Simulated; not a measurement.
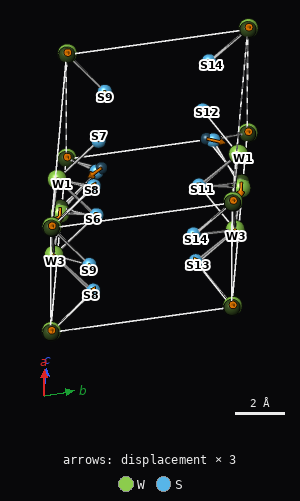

A relaxation of a defect cell of composition W2S5 (coarse preliminary run). The starting structure is drawn faded, the final one solid; orange arrows show the displacements, 3 times their true length.

Style: ball-and-stick. Shown: the cell of the calculation, from a free direction.

Case: W vacancy (site a), charge +0, atoms relaxed at the host's cell.

All numbers below come from DFT PBE, scalar-relativistic, plane waves, PAW.

The input:
```yaml
crystal:
  lattice:
    - [0.0, -5.5213404984, 0.0]
    - [0.0, -1.8404468328, 7.4744429926]
    - [-7.9693685575, -2.7606702492, 0.0]
  atoms:
    - { symbol: W, position: [0.7993225527, 0.0020323419, 0.4] }
    - { symbol: W, position: [0.1993225527, 0.0020323419, 0.6] }
    - { symbol: W, position: [0.3993225527, 0.0020323419, 0.2] }
    - { symbol: W, position: [0.9993225527, 0.0020323419, 0.0] }
    - { symbol: S, position: [0.1959256669, 0.2122229993, 0.8], spin: 0.333 }
    - { symbol: S, position: [0.3959256669, 0.2122229993, 0.4] }
    - { symbol: S, position: [0.7959256669, 0.2122229993, 0.6], spin: 0.333 }
    - { symbol: S, position: [0.9959256669, 0.2122229993, 0.2] }
    - { symbol: S, position: [0.5959256669, 0.2122229993, 0.0], spin: 0.333 }
    - { symbol: S, position: [0.3360517804, 0.7918446588, 0.8], spin: 0.333 }
    - { symbol: S, position: [0.5360517804, 0.7918446588, 0.4] }
    - { symbol: S, position: [0.9360517804, 0.7918446588, 0.6], spin: 0.333 }
    - { symbol: S, position: [0.1360517804, 0.7918446588, 0.2] }
    - { symbol: S, position: [0.7360517804, 0.7918446588, 0.0], spin: 0.333 }
  host:
    lattice:
      - [1.5938737115, 0.9202234164, 7.4744429926]
      - [-1.5938737115, 0.9202234164, 7.4744429926]
      - [0.0, -1.8404468328, 7.4744429926]
    atoms:
      - { symbol: W, position: [0.0006774473, 0.0006774473, 0.0006774473] }
      - { symbol: S, position: [0.4040743331, 0.4040743331, 0.4040743331] }
      - { symbol: S, position: [0.2639482196, 0.2639482196, 0.2639482196] }
basis:
  ecutwfc: 420
  xc_grid: 2
kpoints:
  mp_grid: { grid: [1, 1, 1], shift: [0.0, 0.0, 0.0] }
hamiltonian:
  xc: pbe
scf:
  occupations: { method: gaussian, width: 0.01 }
output:
  forces: true
  stress: false
  eigenvalues: true
  populations: true
  charged_corrections: { defect_position: [0.59932255, 0.00203234, 0.8] }
magnetization:
  spin_polarized: true
relax:
  adjacent_minimum: "off"
  f_tol: 0.025
  max_steps: 45
```

Run as
```bash
dft run input.yaml --threads 4 --pin off --max-ram 8192MiB --backend cpu --events-out ev --progress --plain --runs-dir out
```

Describe the change and its energy.

The energy falls by 0.385 eV per cell of the calculation in 14 accepted moves (18 points after the start). The largest force component goes from 0.92 to 0.016 eV/Å. The line search rejected the trial steps at points 10, 12, 14, 17 of the run, counted from 0. The atom that moves furthest is S10 (0.29 Å along [−2 3 0]). Largest moves by element: S 0.29 Å, W 0.25 Å. The cell doesn't change. Some distances before and after: S5–S10 3.142 → 2.665 Å, W2–W4 3.188 → 3.641 Å, W1–W4 3.188 → 2.940 Å, W1–W2 3.188 → 2.962 Å. Among the angles between lasting bonds that change: W2–S5–W4 82.4° → 97.3°, W2–S6–W3 82.4° → 74.4°, W1–S12–W2 82.4° → 76.7°. The program noted that the starting moments weren't kept.

Limits of the set-up: the periodic images lie only 5.5 Å apart, so the values are limited by the cell's size.

Time and hardware: a run of the PBE relaxation behind this (14 atoms in its input) took 42 s on 4 threads of Arm Neoverse V2, with a peak memory of 0.52 GiB. The machine was shared, and the program was a development build.
